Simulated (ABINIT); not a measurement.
**SiO2: single-point calculation (part 2 of 2)**

Continued. System: SiO2 (I4/mmm, 12 atoms in the cell). Method: Kohn-Sham DFT of a periodic cell, PBE, JTH PAW PBE v2.0, no spin polarisation (ABINIT 10.8.3); cutoff 625.86 eV, 6×6×6 k-mesh, fermi-dirac of 0.05 eV. The structure derives from a Materials Project entry.

Geometry of the input (Å; fractional positions):
```
-4.4720  4.4720  2.6118
4.4720  -4.4720  2.6118
4.4720  4.4720  -2.6118
Si 0.8231  0.8231  0.6462
Si 0.1769  0.8231  -0.0000
Si 0.8231  0.1769  0.0000
Si 0.1769  0.1769  0.3538
O  -0.0000  0.7915  0.7915
O  0.2085  0.0000  0.2085
O  0.7915  -0.0000  0.7915
O  0.0000  0.2085  0.2085
O  -0.0000  -0.0000  0.5000
O  0.5000  0.0000  0.0000
O  0.0000  0.5000  -0.0000
O  0.5000  0.5000  0.5000
```

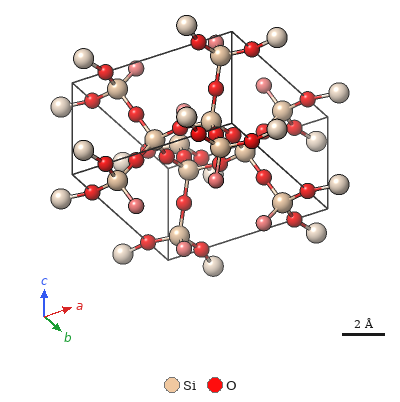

**Figure 1.** The structure (ball-and-stick view of the cell 2 times as large as that of the calculation, set on its symmetry axes, seen at an oblique angle; neighbours outside the cell are drawn fainter).

### Log, continued
```
--- !ResultsGS
iteration_state: {dtset: 1, }
comment   : Summary of ground state results
lattice_vectors:
- [ -8.4509318,   8.4509318,   4.9355307, ]
- [  8.4509318,  -8.4509318,   4.9355307, ]
- [  8.4509318,   8.4509318,  -4.9355307, ]
lattice_lengths: [  12.93043,   12.93043,   12.93043, ]
lattice_angles: [ 98.377,  98.377, 135.122, ] # degrees, (23, 13, 12)
lattice_volume:   1.4099478E+03
convergence: {deltae:  3.951E-12, res2:  9.796E-10, residm:  3.112E-05, diffor: null, }
etotal    :  -1.45763575E+02
entropy   :   0.00000000E+00
fermie    :   9.60345536E-03
cartesian_stress_tensor: # hartree/bohr^3
- [ -7.03066769E-05,   0.00000000E+00,   0.00000000E+00, ]
- [  0.00000000E+00,  -7.03066769E-05,   0.00000000E+00, ]
- [  0.00000000E+00,   0.00000000E+00,  -7.60399093E-05, ]
pressure_GPa:   2.1247E+00
xred      :
- [  8.2311E-01,   8.2311E-01,   6.4622E-01, Si]
- [  1.7689E-01,   8.2311E-01,   1.6667E-17, Si]
- [  8.2311E-01,   1.7689E-01,  -1.0505E-17, Si]
- [  1.7689E-01,   1.7689E-01,   3.5378E-01, Si]
- [  5.1291E-17,   7.9145E-01,   7.9145E-01,  O]
- [  2.0855E-01,   8.4605E-18,   2.0855E-01,  O]
- [  7.9145E-01,   5.1291E-17,   7.9145E-01,  O]
- [  8.4605E-18,   2.0855E-01,   2.0855E-01,  O]
- [ -1.1052E-17,  -1.1052E-17,   5.0000E-01,  O]
- [  5.0000E-01,   1.1052E-17,  -5.1462E-19,  O]
- [  1.1052E-17,   5.0000E-01,   3.5956E-18,  O]
- [  5.0000E-01,   5.0000E-01,   5.0000E-01,  O]
cartesian_forces: # hartree/bohr
- [  2.21741031E-04,   2.21741031E-04,   3.24181022E-20, ]
- [  2.21741031E-04,  -2.21741031E-04,   5.85069401E-20, ]
- [ -2.21741031E-04,   2.21741031E-04,   5.98197550E-20, ]
- [ -2.21741031E-04,  -2.21741031E-04,   2.64697253E-20, ]
- [ -2.70640735E-03,   1.37656460E-19,  -6.63991958E-20, ]
- [ -1.27067501E-19,   2.70640735E-03,  -3.78442646E-20, ]
- [ -8.97729331E-20,  -2.70640735E-03,  -3.31720018E-19, ]
- [  2.70640735E-03,  -1.16478543E-19,   1.30515782E-19, ]
- [ -7.00095199E-32,   1.05889585E-20,   3.20582933E-20, ]
- [  2.33365066E-32,   1.05889585E-20,   3.20582933E-20, ]
- [ -3.03374586E-31,   1.05889585E-20,   3.20582933E-20, ]
- [  1.63355547E-31,   1.05889585E-20,   3.20582933E-20, ]
force_length_stats: {min:   3.37618158E-20, max:   2.70640735E-03, mean:   1.00666551E-03, }
...

 Integrated electronic density in atomic spheres:
 ------------------------------------------------
 Atom  Sphere_radius  Integrated_density
    1        1.90945          1.99173326
    2        1.90945          1.99173326
    3        1.90945          1.99173326
    4        1.90945          1.99173326
    5        1.41465          4.75471728
    6        1.41465          4.75471728
    7        1.41465          4.75471728
    8        1.41465          4.75471728
    9        1.41465          4.75748576
   10        1.41465          4.75748576
   11        1.41465          4.75748576
   12        1.41465          4.75748576

================================================================================

 ----iterations are completed or convergence reached----

 Mean square residual over all n,k,spin=   78.658E-09; max=  31.125E-06
 reduced coordinates (array xred) for   12 atoms
       0.823111420000      0.823111420000      0.646222840000
       0.176888580000      0.823111420000      0.000000000000
       0.823111420000      0.176888580000     -0.000000000000
       0.176888580000      0.176888580000      0.353777160000
       0.000000000000      0.791451340000      0.791451340000
       0.208548660000      0.000000000000      0.208548660000
       0.791451340000      0.000000000000      0.791451340000
       0.000000000000      0.208548660000      0.208548660000
      -0.000000000000     -0.000000000000      0.500000000000
       0.500000000000      0.000000000000     -0.000000000000
       0.000000000000      0.500000000000      0.000000000000
       0.500000000000      0.500000000000      0.500000000000
 rms dE/dt=  1.3293E-02; max dE/dt=  2.2872E-02; dE/dt below (all hartree)
    1       0.000000000000      0.000000000000     -0.003747836663
    2       0.003747836663     -0.003747836663      0.000000000000
    3      -0.003747836663      0.003747836663      0.000000000000
    4       0.000000000000      0.000000000000      0.003747836663
    5      -0.022871663952      0.022871663952      0.022871663952
    6      -0.022871663952      0.022871663952     -0.022871663952
    7       0.022871663952     -0.022871663952      0.022871663952
    8       0.022871663952     -0.022871663952     -0.022871663952
    9       0.000000000000     -0.000000000000      0.000000000000
   10       0.000000000000      0.000000000000      0.000000000000
   11       0.000000000000      0.000000000000      0.000000000000
   12      -0.000000000000     -0.000000000000      0.000000000000

 cartesian coordinates (angstrom) at end:
    1      2.88993472542071     2.88993472542071     2.61177034986617
    2      2.88993472542071    -2.88993472542071     2.61177034986617
    3     -2.88993472542071     2.88993472542071     2.61177034986617
    4      1.58210579456572     1.58210579456572     0.00000000000000
    5      7.07880492415511     0.00000000000000     0.00000000000000
    6      0.00000000000000     1.86527611581775     0.00000000000000
    7      0.00000000000000     7.07880492415511     0.00000000000000
    8      1.86527611581775     0.00000000000000    -0.00000000000000
    9      2.23602025999321     2.23602025999321    -1.30588517493309
   10     -2.23602025999321     2.23602025999321     1.30588517493309
   11      2.23602025999321    -2.23602025999321     1.30588517493309
   12      2.23602025999321     2.23602025999321     1.30588517493309

 cartesian forces (hartree/bohr) at end:
    1      0.00022174103095     0.00022174103095     0.00000000000000
    2      0.00022174103095    -0.00022174103095     0.00000000000000
    3     -0.00022174103095     0.00022174103095     0.00000000000000
    4     -0.00022174103095    -0.00022174103095     0.00000000000000
    5     -0.00270640734953     0.00000000000000    -0.00000000000000
    6     -0.00000000000000     0.00270640734953    -0.00000000000000
    7     -0.00000000000000    -0.00270640734953    -0.00000000000000
    8      0.00270640734953    -0.00000000000000     0.00000000000000
    9     -0.00000000000000     0.00000000000000     0.00000000000000
   10      0.00000000000000     0.00000000000000     0.00000000000000
   11     -0.00000000000000     0.00000000000000     0.00000000000000
   12      0.00000000000000     0.00000000000000     0.00000000000000
 frms,max,avg= 9.0817148E-04 2.7064073E-03   0.000E+00  0.000E+00  0.000E+00 h/b

 cartesian forces (eV/Angstrom) at end:
    1      0.01140238226327     0.01140238226327     0.00000000000000
    2      0.01140238226327    -0.01140238226327     0.00000000000000
    3     -0.01140238226327     0.01140238226327     0.00000000000000
    4     -0.01140238226327    -0.01140238226327     0.00000000000000
    5     -0.13916906144040     0.00000000000000    -0.00000000000000
    6     -0.00000000000000     0.13916906144040    -0.00000000000000
    7     -0.00000000000000    -0.13916906144040    -0.00000000000000
    8      0.13916906144040    -0.00000000000000     0.00000000000000
    9     -0.00000000000000     0.00000000000000     0.00000000000000
   10      0.00000000000000     0.00000000000000     0.00000000000000
   11     -0.00000000000000     0.00000000000000     0.00000000000000
   12      0.00000000000000     0.00000000000000     0.00000000000000
 frms,max,avg= 4.6700055E-02 1.3916906E-01   0.000E+00  0.000E+00  0.000E+00 e/A
 length scales= 12.930427670847 12.930427670847 12.930427670847 bohr
              =  6.842487646000  6.842487646000  6.842487646000 angstroms
 Fermi (or HOMO) energy (hartree) =   0.00960   Average Vxc (hartree)=  -0.26951
 Eigenvalues (hartree) for nkpt=  30  k points:
 kpt#   1, nband= 40, wtk=  0.00463, kpt=  0.0000  0.0000  0.0000 (reduced coord)
  -0.75674   -0.72496   -0.70492   -0.70492   -0.68298   -0.68169   -0.68169   -0.68107
  -0.37128   -0.37128   -0.31397   -0.26065   -0.25393   -0.25393   -0.24158   -0.23999
  -0.16202   -0.14172   -0.14172   -0.13566   -0.11725   -0.11532   -0.11532   -0.11215
  -0.11215   -0.09152   -0.09034   -0.09034   -0.07027   -0.06463   -0.04097   -0.04069
   0.15956    0.26674    0.27552    0.28420    0.29821    0.31124    0.31124    0.33850
      occupation numbers for kpt#   1
   2.00000    2.00000    2.00000    2.00000    2.00000    2.00000    2.00000    2.00000
   2.00000    2.00000    2.00000    2.00000    2.00000    2.00000    2.00000    2.00000
   2.00000    2.00000    2.00000    2.00000    2.00000    2.00000    2.00000    2.00000
   2.00000    2.00000    2.00000    2.00000    2.00000    2.00000    2.00000    2.00000
   0.00000    0.00000    0.00000    0.00000    0.00000    0.00000    0.00000    0.00000
 prteigrs : prtvol=0 or 1, do not print more k-points.

--- !EnergyTerms
iteration_state     : {dtset: 1, }
comment             : Components of total free energy in Hartree
kinetic             :  6.92031861061725E+01
hartree             :  7.74433132116056E+01
xc                  : -3.36846477426725E+01
Ewald energy        : -6.07770398172604E+01
psp_core            :  2.52670109375037E+00
local_psp           : -2.16213514701546E+02
PAW spherical_terms :  1.57384440828036E+01
internal            : -1.45763557767147E+02
'-kT*entropy'       : -9.11897927522027E-15
total_energy        : -1.45763557767147E+02
total_energy_eV     : -3.96642847099020E+03
...

--- !EnergyTermsDC
iteration_state     : {dtset: 1, }
comment             : '"Double-counting" decomposition of free energy'
band_energy         : -1.91821454394367E+01
Ewald energy        : -6.07770398172604E+01
psp_core            :  2.52670109375037E+00
xc_dc               : -7.29583564987480E+01
PAW spherical_terms :  4.62726552649306E+00
internal            : -1.45763575135202E+02
'-kT*entropy'       : -9.11897927522027E-15
total_energy_dc     : -1.45763575135202E+02
total_energy_dc_eV  : -3.96642894359904E+03
...

--- !EnergyTermsWithPAWCore
iteration_state     : {dtset: 1, }
comment             : 'Components of total free energy, including PAW core contributions'
Total energy        : -1.76285704295209E+03
Total energy DC     : -1.76285706032014E+03
Total energy (eV)   : -4.79697838922171E+04
Total energy DC (eV): -4.79697843648260E+04
...

 Cartesian components of stress tensor (hartree/bohr^3)
  sigma(1 1)= -7.03066769E-05  sigma(3 2)=  0.00000000E+00
  sigma(2 2)= -7.03066769E-05  sigma(3 1)=  0.00000000E+00
  sigma(3 3)= -7.60399093E-05  sigma(2 1)=  0.00000000E+00

-Cartesian components of stress tensor (GPa)         [Pressure=  2.1247E+00 GPa]
- sigma(1 1)= -2.06849385E+00  sigma(3 2)=  0.00000000E+00
- sigma(2 2)= -2.06849385E+00  sigma(3 1)=  0.00000000E+00
- sigma(3 3)= -2.23717137E+00  sigma(2 1)=  0.00000000E+00

== END DATASET(S) ==============================================================
================================================================================

 -outvars: echo values of variables after computation  --------
            acell      1.2930427671E+01  1.2930427671E+01  1.2930427671E+01 Bohr
           etotal     -1.4576357514E+02
            fcart      2.2174103095E-04  2.2174103095E-04  3.2418102238E-20
                       2.2174103095E-04 -2.2174103095E-04  5.8506940140E-20
                      -2.2174103095E-04  2.2174103095E-04  5.9819755047E-20
                      -2.2174103095E-04 -2.2174103095E-04  2.6469725315E-20
                      -2.7064073495E-03  1.3765645987E-19 -6.6399195828E-20
                      -1.2706750142E-19  2.7064073495E-03 -3.7844264622E-20
                      -8.9772933075E-20 -2.7064073495E-03 -3.3172001781E-19
                       2.7064073495E-03 -1.1647854297E-19  1.3051578239E-19
                      -7.0009519950E-32  1.0588958452E-20  3.2058293282E-20
                       2.3336506650E-32  1.0588958452E-20  3.2058293281E-20
                      -3.0337458645E-31  1.0588958452E-20  3.2058293281E-20
                       1.6335554655E-31  1.0588958452E-20  3.2058293282E-20
            rprim     -6.5356939630E-01  6.5356939630E-01  3.8169895000E-01
                       6.5356939630E-01 -6.5356939630E-01  3.8169895000E-01
                       6.5356939630E-01  6.5356939630E-01 -3.8169895000E-01
           strten     -7.0306676904E-05 -7.0306676904E-05 -7.6039909265E-05
                       0.0000000000E+00  0.0000000000E+00  0.0000000000E+00
           xangst      2.8899347254E+00  2.8899347254E+00  2.6117703499E+00
                       2.8899347254E+00 -2.8899347254E+00  2.6117703499E+00
                      -2.8899347254E+00  2.8899347254E+00  2.6117703499E+00
                       1.5821057946E+00  1.5821057946E+00  3.2634178801E-17
                       7.0788049242E+00  1.5922048869E-16  3.2665312784E-16
                       2.9419601508E-17  1.8652761158E+00  6.3284253560E-17
                       1.5922048869E-16  7.0788049242E+00  9.1651238543E-17
                       1.8652761158E+00  2.9419601508E-17 -5.4216691091E-17
                       2.2360202600E+00  2.2360202600E+00 -1.3058851749E+00
                      -2.2360202600E+00  2.2360202600E+00  1.3058851749E+00
                       2.2360202600E+00 -2.2360202600E+00  1.3058851749E+00
                       2.2360202600E+00  2.2360202600E+00  1.3058851749E+00
             xred      8.2311142000E-01  8.2311142000E-01  6.4622284000E-01
                       1.7688858000E-01  8.2311142000E-01  1.6667202584E-17
                       8.2311142000E-01  1.7688858000E-01 -1.0505266185E-17
                       1.7688858000E-01  1.7688858000E-01  3.5377716000E-01
                       5.1291327111E-17  7.9145134000E-01  7.9145134000E-01
                       2.0854866000E-01  8.4605094519E-18  2.0854866000E-01
                       7.9145134000E-01  5.1291327111E-17  7.9145134000E-01
                       8.4605094519E-18  2.0854866000E-01  2.0854866000E-01
                      -1.1051679848E-17 -1.1051679848E-17  5.0000000000E-01
                       5.0000000000E-01  1.1051679848E-17 -5.1462358247E-19
                       1.1051679848E-17  5.0000000000E-01  3.5955917818E-18
                       5.0000000000E-01  5.0000000000E-01  5.0000000000E-01
 Calculation completed.
```

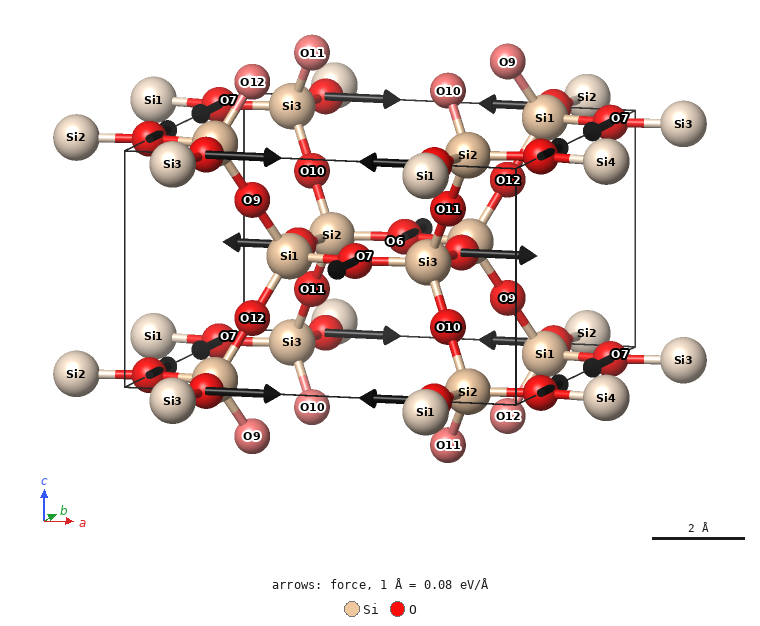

**Figure 2.** Forces on the atoms as black arrows (ball-and-stick view of the cell 2 times as large as that of the calculation, set on its symmetry axes, seen slightly off an axis; neighbours outside the cell are drawn fainter; atoms are numbered from 1 in the order of the input). The largest act on O5, O6, O7, O8 (0.14 eV/Å). The geometry is not a stationary point of this energy.

Timing: a run of the PBE single point behind this (12 atoms in its input) took 3.7 min of wall time on 4 MPI ranks of Arm Neoverse V1. Command: `mpirun --bind-to none -np 4 abinit run.abi > log 2>&1`. The host was shared with other jobs, which can slow a run.
